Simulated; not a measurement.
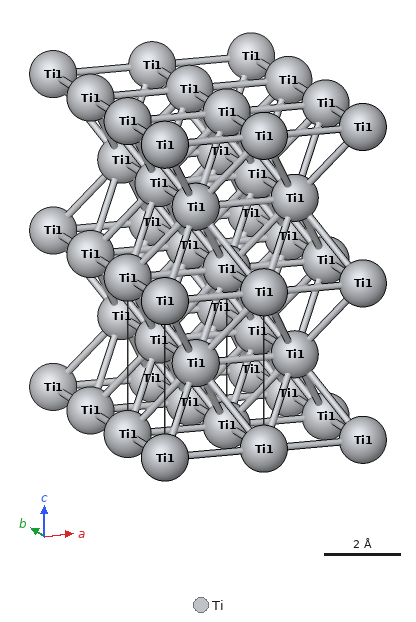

*The structure as given in the input (ball-and-stick view of the cell 2 times as large as that of the calculation, set on its symmetry axes, repeated 2 × 3 × 2, seen slightly off an axis; atoms are numbered from 1 in the order of the input). An atom can appear more than once, as a periodic image.*

Near neighbours in the periodic cell (some may lie outside the picture): Ti has 12 Ti at 2.80 to 2.91 Å.

**Single-point calculation, with input and output: Ti**

System: Ti (I4/mmm, 1 atom in the cell).
Method: DFT PBEsol, scalar-relativistic, plane waves, PAW, no spin polarisation.

The structure derives from an entry of the Crystallography Open Database. It belongs to a series of runs on one base structure; here: strain -0.025 along x and y, +0.050 along z, atoms carried along. Figures and captions count atoms from 1; the log counts them from 0 in places.

**Log**
```
Engine: dft, x86_64-unknown-linux-gnu
Pseudopotentials: kind: paw
Pseudopotential: Ti, paw, valence charge 12, recommended cutoff 420 eV (normal), Ti.paw
Functional definition: PBEsol
  exchange = pbesol_x
  correlation = pbesol_c
Crystal: 1 atoms, lattice volume = 16.649 Å³
Basis set: ecut = 420 eV, 331 PW (Γ), exchange–correlation on 40×40×40 points (8 copies of the dense FFT grid, shifted against one another)
Bands: 10, of which v1, the nominal top of the filled ones, is band 6 counted from 1 (5 counted from 0)
Symmetry: 16 space group operations
Space group: I4/mmm (ITA 139), of the structure as read, at distance tolerance 2.6e-5 Å
k-points: 1330 of 17576
Non-local potential: Ti, projectors of the file, l = 0: 3, l = 1: 2, l = 2: 3, l = 3: 1
PAW form: soft (Blöchl's): semilocal exchange-correlation on the pseudo side does not see the compensation charge
PAW frozen core: Ti, regenerated for the run's functional, and the local potential with it (the file was generated under x = pbe(κ = 0.804, μ = 0.2195149727645171), c = pbe(β = 0.06672455060314922))
PAW one-centre angular grid: Ti, 590 points (default); XC on 64 Gauss nodes
Initial density: superposition of atomic densities (neutral atoms: chi_scale 0, normalization atom), corrected by the library's trained network
Initial wavefunctions: pseudopotential atomic-orbital guess
Functional: x = pbesol(κ = 0.804, μ = 0.12345679012345678), c = pbesol(β = 0.046)
SCF iter   1: F=—  HF=-2473.845337 eV  |F-HF|=—  |Δ(HF+E_count)|=         —  Δρ=6.68e-3  dr2=5.39e-3  ethr=1.77e-3  ⟨swp⟩=4.4  Hψ=68229  notcnv=0
preconditioner: auto → none  [metal: Δε(μ)=0.001 eV  Ē_g=4.345 eV  σ=0.150 eV  W_gap=0.00  n_scr=0 (ndim 8)  ℏωp=18.2 eV  f_vac=0.000  D(μ)=1.80/eV (n_scr^D=22)]
SCF iter   2: F=—  HF=-2473.843565 eV  |F-HF|=—  |Δ(HF+E_count)|=   1.77e-3  Δρ=2.02e-3  dr2=4.15e-4  ethr=4.49e-5  ⟨swp⟩=3.0  Hψ=34860  notcnv=0  defer=1
SCF iter   3: F=—  HF=-2473.843463 eV  |F-HF|=—  |Δ(HF+E_count)|=   1.02e-4  Δρ=9.68e-4  dr2=3.92e-5  ethr=3.46e-6  ⟨swp⟩=2.9  Hψ=21989  notcnv=0  defer=1
SCF iter   4: F=—  HF=-2473.843483 eV  |F-HF|=—  |Δ(HF+E_count)|=   1.95e-5  Δρ=8.16e-5  dr2=3.92e-7  ethr=3.26e-7  ⟨swp⟩=1.0  Hψ=13299  notcnv=0  defer=1
iter 5 did not close the SCF: its close was put off for the readings that it lacked (scf_convergence_deferred on its scf_iter line)
SCF iter   5: F=-2473.843483 eV  HF=-2473.843483 eV  |F-HF|=4.90e-9  |Δ(HF+E_count)|=   8.49e-8  Δρ=8.31e-6  dr2=9.36e-9  ethr=3.27e-9  ⟨swp⟩=2.0  Hψ=15254  notcnv=0  defer=1
SCF iter   6: F=-2473.843483 eV  HF=-2473.843483 eV  |F-HF|=7.37e-11  |Δ(HF+E_count)|=   1.49e-9  Δρ=9.18e-7  dr2=1.12e-10  ethr=7.80e-11  ⟨swp⟩=4.0  Hψ=61055  notcnv=0
SCF 1 converged in 6 iterations: F = -2473.843483 eV  dr2 = 1.12e-10
  greatest PAW one-centre occupation: 0.999 electrons in one spin orbital (limit 2), on the Ti atom at site 0 (counted from 0), in its partial waves of l = 0
```

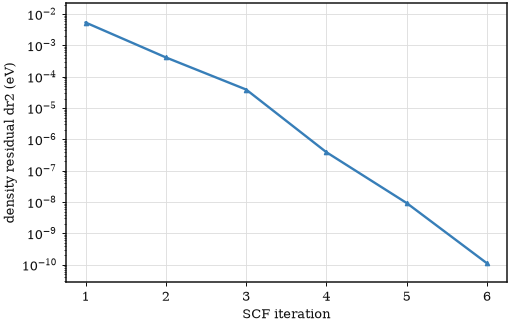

*Convergence of the self-consistent field: density residual dr2 against the SCF iteration.*

The residual falls at every step.

```
SCF converged after 6 iterations
Free energy (F): -2473.843483 eV
Harris-Foulkes:  -2473.843483 eV  (|F-HF|=7.37e-11)
Internal energy: -2473.823060 eV  (E = F + TS)
E sigma→0 (E₀):  -2473.833271 eV
Entropy (-TS):   -0.020423 eV (-20.423 meV/atom)
Fermi energy:    13.795549 eV
--- Per-component energies (eV) ---
  E_band       = -148.801787
  E_kinetic    = 273.343343
  E_local      = -790.264118  (includes V_loc(G=0)·N_el)
  E_nonlocal   = 9.551982
  E_hartree    = 325.603274
  E_xc         = -96.951351
  E_vxc        = -121.841599  (∫ρ·V_xc dr)
  E_paw        = -1022.667382  (= ΣΔE_a)
  E_vpaw       = -170.798387  (= ΣTr[D̂ρ^β])
  E_aug_tail   = 0.000116  (compensation charges beyond the density's cutoff)
  E_ewald      = -1172.578308
  E_core_change = 0.139384  (= ΣΔE_core)
  E_smearing   = -0.020423  (= −TS)
  E_closure    = 0.000000  (closes the sum)
  Σ components = -2473.843483   (vs F -2473.843483, Δ=0.00e0)
--- Forces (eV/Å), atoms counted from 1 ---
  atom   1  Ti    -0.00000000     0.00000000     0.00000000
  max |Σ_I F_I| component: 4.93e-32 eV/Å
--- Stress (GPa, compression-positive) ---
        0.971310       0.000000       0.000000
        0.000000       0.971310       0.000000
        0.000000       0.000000      -1.296850
  P = ⅓ Tr σ = 0.2153 GPa (2.153 kbar)
--- Band table (eV; the first three rows and the last of 1330) ---
  k-point 0: bands = ["-42.5487", "-18.4770", "-18.4581", "-18.4581", "7.6479", "14.3115", "14.9604", "14.9604", "16.0363", "16.7974"]
  k-point 1: bands = ["-42.5466", "-18.4827", "-18.4664", "-18.4590", "7.6982", "14.3184", "14.9391", "14.9792", "16.0287", "16.7804"]
  k-point 2: bands = ["-42.5402", "-18.5121", "-18.4780", "-18.4617", "7.8470", "14.3283", "14.8851", "15.0330", "16.0121", "16.7330"]
  k-point 1329: bands = ["-42.3797", "-19.1830", "-18.6727", "-18.6727", "11.0584", "12.0817", "15.9527", "17.6336", "17.8834", "17.8834"]
```

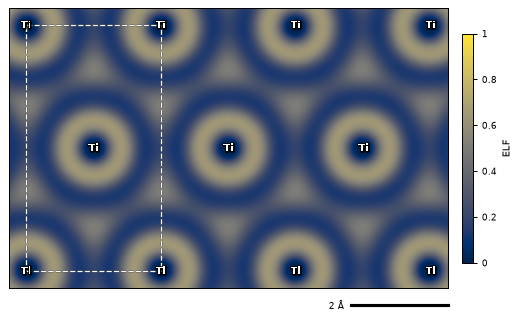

*Electron localisation function on the (011) plane of the conventional cell.*

Atoms in the plane: Ti. Ti–Ti (2.80 Å): the ELF is about 0.20 at the midpoint (no shared electron pair). Ti–Ti (2.91 Å): the ELF is about 0.25 at the midpoint; no shared electron pair. The strong features right at Ti lie inside the PAW spheres (semicore, d or f shells) and say nothing about bonding. The plotted fields are those of the smooth pseudo-waves, so they aren't physical inside the PAW spheres.

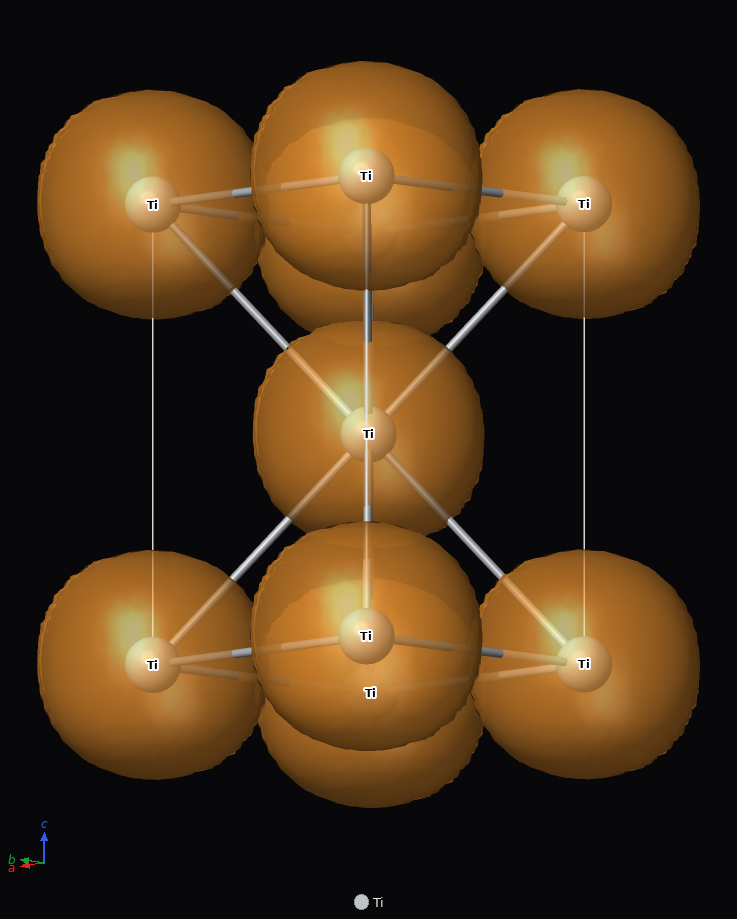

*Isosurface of the valence electron density at 0.3 e/Å³ (orange), seen at an oblique angle. Sticks mark near contacts. The outline is the cell set on symmetry axes.*

At this value the density breaks into separate islands; it holds about 80 % of the electrons treated as valence (semicore included). It is pinched off along the Ti–Ti (2.80 Å) and Ti–Ti (2.91 Å) contacts. On the grid the lowest density along these lines, outside the cores, is 0.2 e/Å³ (Ti–Ti, 2.80 Å) and 0.2 e/Å³ (Ti–Ti, 2.91 Å).

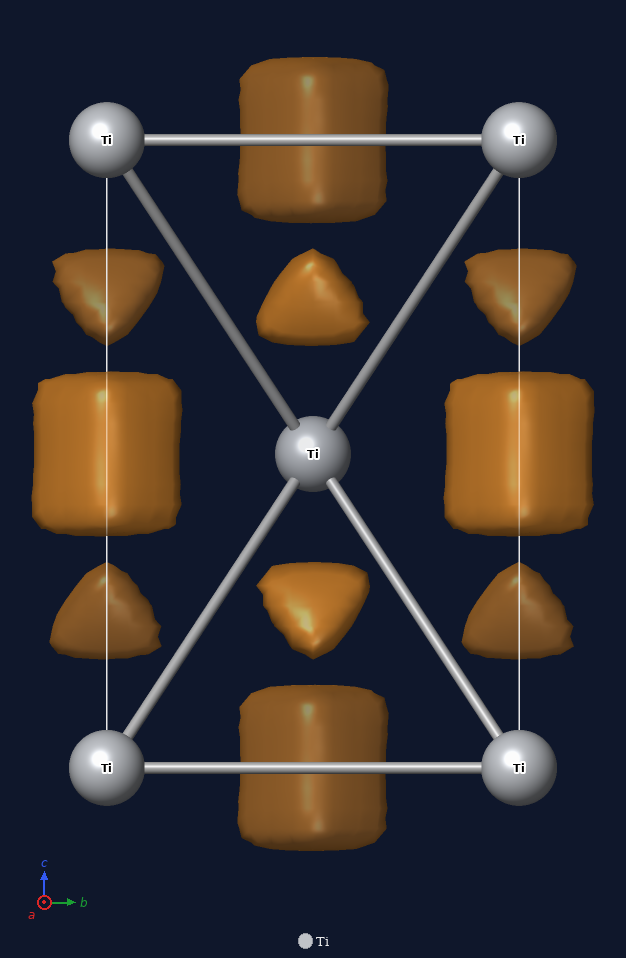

*Isosurface of the ELF at 0.55 (orange), seen along the a axis. Core shells and regions of very low density are left out. Sticks mark near contacts. The outline is the cell set on symmetry axes.*

Profiles from the grid: Ti–Ti (2.80 Å): the ELF is about 0.20 at the midpoint (no shared electron pair). Ti–Ti (2.91 Å): the ELF is about 0.25 at the midpoint; no shared electron pair.

This output came from the following input.

**Input**
```yaml
crystal:
  lattice:
    - [0.0, 1.9772231227, 2.1293172091]
    - [1.9772231227, 0.0, 2.1293172091]
    - [1.9772231227, 1.9772231227, 0.0]
  atoms:
    - { symbol: Ti, position: [0.0, 0.0, 0.0] }
basis:
  ecutwfc: 420
kpoints:
  mp_grid: { grid: [26, 26, 26] }
hamiltonian:
  xc: pbesol
scf:
  occupations: { method: gaussian, width: 0.15 }
output:
  forces: true
  stress: true
  eigenvalues: true
  write_density: true
  write_potential: true
  elf: true
  volumetric_format: npy
```

Command:
```bash
dft run input.yaml --threads 2 --pin off --max-ram 5120MiB --backend cpu --events-out ev --progress --plain --runs-dir out
```

**Summary**

- outcome: converged
- space group (tolerance 0.01 Å): I4/mmm (139)
- electrons treated: 12
- free energy: −2473.8435 eV
- Fermi energy: 13.796 eV
- gap on the k-point mesh: none (metallic)
- pressure: 0.22 GPa
- largest force (length of the vector): under 0.001 eV/Å
- hardware: 2 threads of AMD EPYC (Zen 5), 32 GiB of memory available, shared host
- wall time: 3.3 s (CPU time 6.2 s)
- peak memory: 0.58 GiB
